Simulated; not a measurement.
Consider TiAu.

Space group Pm-3m. Spin-orbit coupling, left out here, splits and shifts the levels of such heavy elements, by tenths of an eV up to several eV.

```
Ti Au
1.0
     3.25400    0.00000    0.00000
     0.00000    3.25400    0.00000
     0.00000    0.00000    3.25400
Ti Au
1 1
Direct
  0.50000 0.50000 0.50000
  0.00000 0.00000 0.00000
```

Level of theory: DFT PBE, scalar-relativistic, plane waves, PAW.

What makes up the frontier states of this crystal?

The calculation finds no gap at the Fermi level.
The states at the Fermi level: Ti 3d (90 %) and Au 5d (10 %) by Löwdin projection on a minimal orbital set; in space Ti about 65 % and Au about 35 %. The two measures disagree here: the projection uses a minimal set of atomic orbitals, while the spatial cells share out diffuse density by volume.

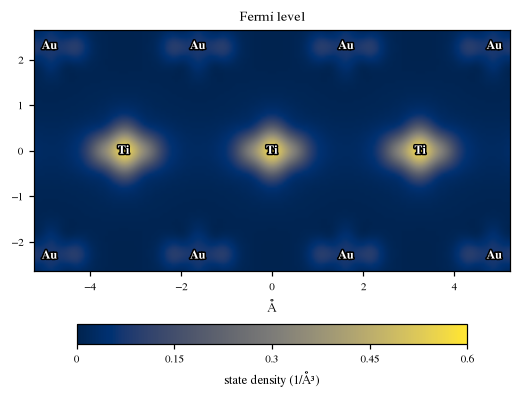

Computed densities of these states (window −0.25 to +0.25 eV about the Fermi level) on the (101) plane of the conventional cell.

The plotted fields are those of the smooth pseudo-waves, so they aren't physical inside the PAW spheres.

Of two timed runs behind this (inputs of 2 atoms), the shorter took 1.3 s of wall time and the longer 7.5 s, on one thread of Intel Xeon 6975P-C (Granite Rapids). Launch command: `dft run input.yaml --threads 1 --pin off --max-ram 2560MiB --backend cpu --events-out ev --progress --plain --runs-dir out`. The hosts were shared, and the program was a development build.
